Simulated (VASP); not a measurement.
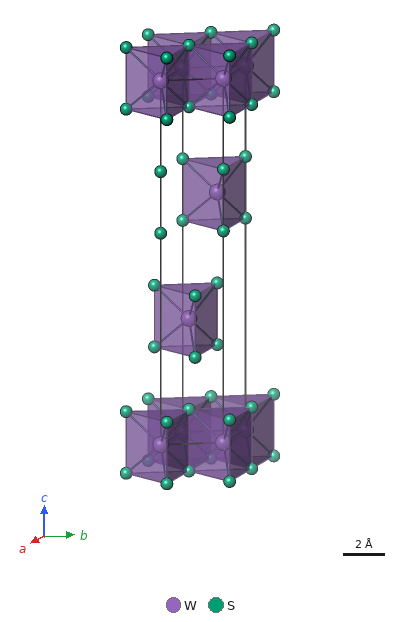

The input geometry (polyhedral view of the cell 3 times as large as that of the calculation, set on its symmetry axes, seen slightly off an axis; polyhedra are completed across the faces of the cell).

## Geometry relaxation of WS2 (part 1 of 3)

WS2 (R3m, 3 atoms in the cell), computed with Kohn-Sham DFT of a periodic cell, PBEsol with D3(BJ), VASP PAW PBE potentials, hard (VASP 6.6.1).

The structure derives from an entry of the Crystallography Open Database. The run did not end well.

## INCAR
```
SYSTEM = WS2
PREC     = Accurate       ! precision mode
ENCUT    = 900            ! plane-wave cutoff, eV
EDIFF    = 1E-7           ! SCF threshold, eV
ISMEAR   = 0              ! smearing method
SIGMA    = 0.02           ! smearing width, eV
LREAL    = .False.        ! projectors in reciprocal space
LASPH    = .True.         ! aspherical terms in the spheres
NELM     = 60             ! most SCF steps
ALGO     = Fast           ! electronic algorithm
ISIF     = 3              ! what is computed and relaxed
LWAVE    = .False.        ! write WAVECAR
LCHARG   = .False.        ! write CHGCAR
GGA      = PS             ! functional
IVDW     = 12             ! dispersion correction
IBRION   = 2              ! ionic algorithm
NSW      = 80             ! ionic steps
EDIFFG   = -0.002         ! ionic threshold
```

## KPOINTS
```
regular mesh
0
Gamma
  12 12 12
  0 0 0
```

## POSCAR
```
WS2
1.0
    1.5790000000      0.9116360800      6.1633333300
   -1.5790000000      0.9116360800      6.1633333300
    0.0000000000     -1.8232721500      6.1633333300
W S
1 2
Direct
    0.0000000000      0.0000000000      0.0000000000
    0.2497000000      0.2497000000      0.2497000000
    0.4190000000      0.4190000000      0.4190000000
```

Machine: 1 thread of Intel Xeon @ 2.50GHz (Skylake/Cascade Lake), 64 GiB of memory available, shared host.

Launched with:
```bash
cat potpaw_PBE.64/W_sv/POTCAR potpaw_PBE.64/S_h/POTCAR > POTCAR
mpirun -np 1 vasp_std > vasp.out
```

## OSZICAR
```
N       E                     dE             d eps       ncg     rms          rms(c)
DAV:   1     0.237687895273E+03    0.23769E+03   -0.18043E+04  6426   0.228E+03
DAV:   2    -0.157887795857E+02   -0.25348E+03   -0.24955E+03  7663   0.479E+02
DAV:   3    -0.263658673980E+02   -0.10577E+02   -0.10419E+02  8468   0.818E+01
DAV:   4    -0.265347102682E+02   -0.16884E+00   -0.16851E+00  8276   0.112E+01
DAV:   5    -0.265384207982E+02   -0.37105E-02   -0.37102E-02  9113   0.176E+00    0.259E+01
RMM:   6    -0.253826865445E+02    0.11557E+01   -0.35289E+00  6993   0.130E+01    0.926E+00
RMM:   7    -0.252401634576E+02    0.14252E+00   -0.70829E-01  7121   0.507E+00    0.382E+00
RMM:   8    -0.252524619087E+02   -0.12298E-01   -0.34651E-01  7134   0.346E+00    0.541E-01
RMM:   9    -0.252481636331E+02    0.42983E-02   -0.52289E-02  6645   0.190E+00    0.559E-01
RMM:  10    -0.252489760388E+02   -0.81241E-03   -0.11329E-02  7063   0.882E-01    0.722E-02
RMM:  11    -0.252491117294E+02   -0.13569E-03   -0.30354E-03  7396   0.427E-01    0.621E-02
RMM:  12    -0.252491143931E+02   -0.26636E-05   -0.52808E-04  7389   0.215E-01    0.115E-02
RMM:  13    -0.252491234742E+02   -0.90812E-05   -0.12323E-04  7963   0.101E-01    0.912E-03
RMM:  14    -0.252491234552E+02    0.19005E-07   -0.12856E-05  7400   0.329E-02    0.173E-03
RMM:  15    -0.252491236889E+02   -0.23364E-06   -0.33774E-06  7837   0.174E-02    0.837E-04
RMM:  16    -0.252491237254E+02   -0.36557E-07   -0.30825E-07  4589   0.489E-03
   1 F= -.26402660E+02 E0= -.26402660E+02  d E =-.264027E+02
       N       E                     dE             d eps       ncg     rms          rms(c)
DAV:   1    -0.257584155195E+02   -0.50929E+00   -0.20229E+01  6733   0.571E+01    0.112E+01
RMM:   2    -0.252466845306E+02    0.51173E+00   -0.17743E+00  7023   0.116E+01    0.268E+00
RMM:   3    -0.251426815706E+02    0.10400E+00   -0.32743E-01  6755   0.492E+00    0.845E-01
RMM:   4    -0.251334987014E+02    0.91829E-02   -0.94839E-02  6575   0.262E+00    0.113E+00
RMM:   5    -0.251342628112E+02   -0.76411E-03   -0.19062E-02  7799   0.132E+00    0.324E-01
RMM:   6    -0.251340460657E+02    0.21675E-03   -0.81296E-03  6499   0.801E-01    0.780E-02
RMM:   7    -0.251341818973E+02   -0.13583E-03   -0.18066E-03  7850   0.391E-01    0.809E-02
RMM:   8    -0.251341929093E+02   -0.11012E-04   -0.23428E-04  7746   0.144E-01    0.691E-02
RMM:   9    -0.251341894950E+02    0.34143E-05   -0.27492E-05  7324   0.525E-02    0.531E-02
RMM:  10    -0.251341839017E+02    0.55933E-05   -0.47790E-05  6426   0.610E-02    0.148E-02
RMM:  11    -0.251341831349E+02    0.76681E-06   -0.41700E-06  7065   0.219E-02    0.543E-03
RMM:  12    -0.251341830879E+02    0.47044E-07   -0.14592E-06  6729   0.120E-02    0.129E-03
RMM:  13    -0.251341830693E+02    0.18618E-07   -0.30438E-07  4728   0.529E-03
   2 F= -.26364574E+02 E0= -.26364574E+02  d E =0.380866E-01
       N       E                     dE             d eps       ncg     rms          rms(c)
DAV:   1    -0.254928407160E+02   -0.35866E+00   -0.80830E+00  7144   0.371E+01    0.659E+00
RMM:   2    -0.252897854304E+02    0.20306E+00   -0.73955E-01  7042   0.744E+00    0.155E+00
RMM:   3    -0.252463847113E+02    0.43401E-01   -0.12464E-01  6941   0.299E+00    0.577E-01
RMM:   4    -0.252407145391E+02    0.56702E-02   -0.52854E-02  6559   0.188E+00    0.627E-01
RMM:   5    -0.252419780930E+02   -0.12636E-02   -0.92146E-03  7456   0.838E-01    0.214E-01
RMM:   6    -0.252414315995E+02    0.54649E-03   -0.41582E-03  6587   0.550E-01    0.294E-02
RMM:   7    -0.252415072498E+02   -0.75650E-04   -0.85032E-04  7362   0.276E-01    0.473E-02
RMM:   8    -0.252415180340E+02   -0.10784E-04   -0.14550E-04  8702   0.110E-01    0.473E-02
RMM:   9    -0.252415114529E+02    0.65810E-05   -0.20128E-05  6490   0.415E-02    0.895E-03
RMM:  10    -0.252415113302E+02    0.12277E-06   -0.89050E-06  6661   0.269E-02    0.803E-03
RMM:  11    -0.252415112794E+02    0.50741E-07   -0.17315E-06  7016   0.135E-02    0.226E-03
RMM:  12    -0.252415111463E+02    0.13314E-06   -0.44223E-07  5194   0.598E-03    0.144E-03
RMM:  13    -0.252415112169E+02   -0.70597E-07   -0.10548E-07  3972   0.305E-03
   3 F= -.26423538E+02 E0= -.26423538E+02  d E =-.208775E-01
       N       E                     dE             d eps       ncg     rms          rms(c)
DAV:   1    -0.252456219508E+02   -0.41108E-02   -0.10383E+00  6756   0.111E+01    0.589E-01
RMM:   2    -0.252415411376E+02    0.40808E-02   -0.63587E-02  7210   0.251E+00    0.271E-01
RMM:   3    -0.252405775686E+02    0.96357E-03   -0.19005E-02  6631   0.116E+00    0.305E-01
RMM:   4    -0.252408581884E+02   -0.28062E-03   -0.40095E-03  8262   0.531E-01    0.236E-01
RMM:   5    -0.252408629535E+02   -0.47651E-05   -0.10972E-03  6594   0.259E-01    0.796E-02
RMM:   6    -0.252407526350E+02    0.11032E-03   -0.30135E-04  6456   0.169E-01    0.319E-02
RMM:   7    -0.252407418647E+02    0.10770E-04   -0.90239E-05  7073   0.859E-02    0.140E-02
RMM:   8    -0.252407409776E+02    0.88707E-06   -0.21078E-05  7573   0.401E-02    0.199E-02
RMM:   9    -0.252407388135E+02    0.21641E-05   -0.22819E-05  6499   0.329E-02    0.296E-03
RMM:  10    -0.252407390529E+02   -0.23942E-06   -0.34864E-06  7197   0.183E-02    0.172E-03
RMM:  11    -0.252407390944E+02   -0.41501E-07   -0.86418E-07  5876   0.736E-03
   4 F= -.26430620E+02 E0= -.26430620E+02  d E =-.708248E-02
       N       E                     dE             d eps       ncg     rms          rms(c)
DAV:   1    -0.252412139653E+02   -0.47491E-03   -0.32221E-03  8184   0.616E-01    0.319E-02
RMM:   2    -0.252412009043E+02    0.13061E-04   -0.17619E-04  7185   0.133E-01    0.151E-02
RMM:   3    -0.252411973377E+02    0.35666E-05   -0.43819E-05  6658   0.587E-02    0.155E-02
RMM:   4    -0.252411975439E+02   -0.20621E-06   -0.98988E-06  7949   0.275E-02    0.130E-02
RMM:   5    -0.252411972767E+02    0.26725E-06   -0.23827E-06  6707   0.135E-02    0.575E-03
RMM:   6    -0.252411970971E+02    0.17961E-06   -0.10639E-06  6423   0.953E-03    0.921E-04
RMM:   7    -0.252411971250E+02   -0.27933E-07   -0.24930E-07  4332   0.459E-03
   5 F= -.26430643E+02 E0= -.26430643E+02  d E =-.710487E-02
       N       E                     dE             d eps       ncg     rms          rms(c)
DAV:   1    -0.252629588357E+02   -0.21762E-01   -0.14515E+00  6525   0.126E+01    0.156E+00
RMM:   2    -0.252372180400E+02    0.25741E-01   -0.11769E-01  7130   0.287E+00    0.414E-01
RMM:   3    -0.252331391315E+02    0.40789E-02   -0.15836E-02  6821   0.113E+00    0.221E-01
RMM:   4    -0.252322511140E+02    0.88802E-03   -0.78485E-03  6538   0.729E-01    0.273E-01
RMM:   5    -0.252325459073E+02   -0.29479E-03   -0.14635E-03  7008   0.334E-01    0.812E-02
RMM:   6    -0.252323735465E+02    0.17236E-03   -0.71786E-04  6705   0.233E-01    0.267E-02
RMM:   7    -0.252323887126E+02   -0.15166E-04   -0.19175E-04  7008   0.127E-01    0.289E-02
RMM:   8    -0.252323917892E+02   -0.30766E-05   -0.35954E-05  9279   0.540E-02    0.308E-02
RMM:   9    -0.252323927908E+02   -0.10017E-05   -0.35239E-06  7359   0.167E-02    0.331E-02
RMM:  10    -0.252323898752E+02    0.29156E-05   -0.75432E-06  6455   0.183E-02    0.936E-03
RMM:  11    -0.252323902390E+02   -0.36380E-06   -0.21419E-06  6581   0.104E-02    0.366E-03
RMM:  12    -0.252323902784E+02   -0.39337E-07   -0.36228E-07  5050   0.494E-03
   6 F= -.26437599E+02 E0= -.26437599E+02  d E =-.695681E-02
       N       E                     dE             d eps       ncg     rms          rms(c)
DAV:   1    -0.252454199999E+02   -0.13030E-01   -0.12032E+00  6498   0.115E+01    0.143E+00
RMM:   2    -0.252241567233E+02    0.21263E-01   -0.97881E-02  7127   0.262E+00    0.378E-01
RMM:   3    -0.252207186041E+02    0.34381E-02   -0.13036E-02  6848   0.103E+00    0.200E-01
RMM:   4    -0.252199737808E+02    0.74482E-03   -0.65382E-03  6538   0.668E-01    0.249E-01
RMM:   5    -0.252202183134E+02   -0.24453E-03   -0.11936E-03  6988   0.305E-01    0.771E-02
RMM:   6    -0.252200728999E+02    0.14541E-03   -0.60944E-04  6708   0.216E-01    0.240E-02
RMM:   7    -0.252200856816E+02   -0.12782E-04   -0.16075E-04  7031   0.117E-01    0.256E-02
RMM:   8    -0.252200882563E+02   -0.25747E-05   -0.29627E-05  9247   0.494E-02    0.276E-02
RMM:   9    -0.252200890601E+02   -0.80378E-06   -0.29999E-06  7378   0.156E-02    0.300E-02
RMM:  10    -0.252200868070E+02    0.22531E-05   -0.59008E-06  6455   0.163E-02    0.792E-03
RMM:  11    -0.252200870957E+02   -0.28876E-06   -0.17122E-06  6237   0.924E-03    0.308E-03
RMM:  12    -0.252200871252E+02   -0.29449E-07   -0.28404E-07  4675   0.441E-03
   7 F= -.26439853E+02 E0= -.26439853E+02  d E =-.920982E-02
       N       E                     dE             d eps       ncg     rms          rms(c)
DAV:   1    -0.252324941481E+02   -0.12407E-01   -0.70756E-01  6426   0.712E+00    0.638E-01
RMM:   2    -0.252209773816E+02    0.11517E-01   -0.57185E-02  6993   0.186E+00    0.340E-01
RMM:   3    -0.252192783314E+02    0.16991E-02   -0.67631E-03  6677   0.715E-01    0.158E-01
RMM:   4    -0.252187641676E+02    0.51416E-03   -0.36022E-03  6478   0.468E-01    0.753E-02
RMM:   5    -0.252188105569E+02   -0.46389E-04   -0.54918E-04  7173   0.205E-01    0.681E-02
RMM:   6    -0.252188140105E+02   -0.34537E-05   -0.10177E-04  7721   0.966E-02    0.378E-02
RMM:   7    -0.252188187027E+02   -0.46922E-05   -0.22650E-05  7302   0.399E-02    0.104E-02
RMM:   8    -0.252188178471E+02    0.85557E-06   -0.62005E-06  7348   0.212E-02    0.620E-03
RMM:   9    -0.252188178693E+02   -0.22198E-07   -0.15468E-06  6618   0.102E-02    0.166E-03
RMM:  10    -0.252188179920E+02   -0.12262E-06   -0.40288E-07  5085   0.501E-03    0.196E-03
RMM:  11    -0.252188179674E+02    0.24592E-07   -0.75104E-08  3970   0.265E-03
   8 F= -.26445216E+02 E0= -.26445216E+02  d E =-.536355E-02
       N       E                     dE             d eps       ncg     rms          rms(c)
DAV:   1    -0.253326210852E+02   -0.11380E+00   -0.64268E+00  6426   0.215E+01    0.192E+00
RMM:   2    -0.252269657706E+02    0.10566E+00   -0.51349E-01  6987   0.554E+00    0.995E-01
RMM:   3    -0.252125516847E+02    0.14414E-01   -0.60313E-02  6692   0.213E+00    0.471E-01
RMM:   4    -0.252080523076E+02    0.44994E-02   -0.31613E-02  6483   0.139E+00    0.244E-01
RMM:   5    -0.252084699694E+02   -0.41766E-03   -0.48707E-03  7216   0.611E-01    0.211E-01
RMM:   6    -0.252084932260E+02   -0.23257E-04   -0.92411E-04  7397   0.291E-01    0.844E-02
RMM:   7    -0.252085157317E+02   -0.22506E-04   -0.20480E-04  8358   0.121E-01    0.207E-02
RMM:   8    -0.252085111858E+02    0.45459E-05   -0.33322E-05  7189   0.458E-02    0.102E-02
RMM:   9    -0.252085119426E+02   -0.75684E-06   -0.76156E-06  7504   0.222E-02    0.406E-03
RMM:  10    -0.252085121039E+02   -0.16122E-06   -0.14226E-06  6658   0.103E-02    0.307E-03
RMM:  11    -0.252085120469E+02    0.56952E-07   -0.24240E-07  4404   0.443E-03
   9 F= -.26455244E+02 E0= -.26455244E+02  d E =-.153918E-01
       N       E                     dE             d eps       ncg     rms          rms(c)
DAV:   1    -0.256482023945E+02   -0.43969E+00   -0.26285E+01  6426   0.436E+01    0.393E+00
RMM:   2    -0.252171250968E+02    0.43108E+00   -0.20588E+00  6965   0.110E+01    0.190E+00
RMM:   3    -0.251647312557E+02    0.52394E-01   -0.24331E-01  6772   0.427E+00    0.942E-01
RMM:   4    -0.251471284787E+02    0.17603E-01   -0.11996E-01  6489   0.275E+00    0.543E-01
RMM:   5    -0.251488555071E+02   -0.17270E-02   -0.19678E-02  7294   0.122E+00    0.431E-01
RMM:   6    -0.251490308420E+02   -0.17533E-03   -0.38085E-03  7122   0.583E-01    0.716E-02
RMM:   7    -0.251490361824E+02   -0.53404E-05   -0.84017E-04  7669   0.261E-01    0.251E-02
RMM:   8    -0.251490362027E+02   -0.20296E-07   -0.15425E-04  7591   0.107E-01    0.662E-03
RMM:   9    -0.251490388994E+02   -0.26966E-05   -0.29858E-05  8322   0.426E-02    0.405E-03
RMM:  10    -0.251490388639E+02    0.35483E-07   -0.37158E-06  7005   0.162E-02    0.201E-03
RMM:  11    -0.251490389066E+02   -0.42754E-07   -0.82522E-07  5791   0.735E-03
  10 F= -.26438422E+02 E0= -.26438422E+02  d E =0.143006E-02
       N       E                     dE             d eps       ncg     rms          rms(c)
DAV:   1    -0.255518824866E+02   -0.40284E+00   -0.18425E+01  6426   0.374E+01    0.350E+00
RMM:   2    -0.252689910676E+02    0.28289E+00   -0.16221E+00  7037   0.102E+01    0.185E+00
RMM:   3    -0.252160659585E+02    0.52925E-01   -0.18525E-01  6766   0.387E+00    0.846E-01
RMM:   4    -0.252015324248E+02    0.14534E-01   -0.96611E-02  6467   0.253E+00    0.351E-01
RMM:   5    -0.252024574181E+02   -0.92499E-03   -0.14679E-02  7087   0.110E+00    0.333E-01
RMM:   6    -0.252024324955E+02    0.24923E-04   -0.30174E-03  8393   0.515E-01    0.230E-01
RMM:   7    -0.252023672222E+02    0.65273E-04   -0.97234E-04  6816   0.231E-01    0.950E-02
RMM:   8    -0.252023428253E+02    0.24397E-04   -0.24779E-04  7136   0.133E-01    0.545E-02
RMM:   9    -0.252023450254E+02   -0.22000E-05   -0.61910E-05  8218   0.676E-02    0.478E-02
RMM:  10    -0.252023430914E+02    0.19340E-05   -0.71927E-06  7299   0.232E-02    0.389E-02
RMM:  11    -0.252023397212E+02    0.33702E-05   -0.14305E-05  6569   0.230E-02    0.905E-03
RMM:  12    -0.252023396340E+02    0.87238E-07   -0.18486E-06  6110   0.107E-02    0.893E-03
RMM:  13    -0.252023397144E+02   -0.80402E-07   -0.63243E-07  5949   0.541E-03
  11 F= -.26456235E+02 E0= -.26456235E+02  d E =-.163829E-01
       N       E                     dE             d eps       ncg     rms          rms(c)
```

Run time: the PBEsol+D3(BJ) cell relaxation behind this (3 atoms in its input) was stopped at its time limit after 3.4 h of wall time on one MPI rank of Intel Xeon Platinum 8259CL (Skylake/Cascade Lake). The machine was shared with other jobs, which can slow a run.
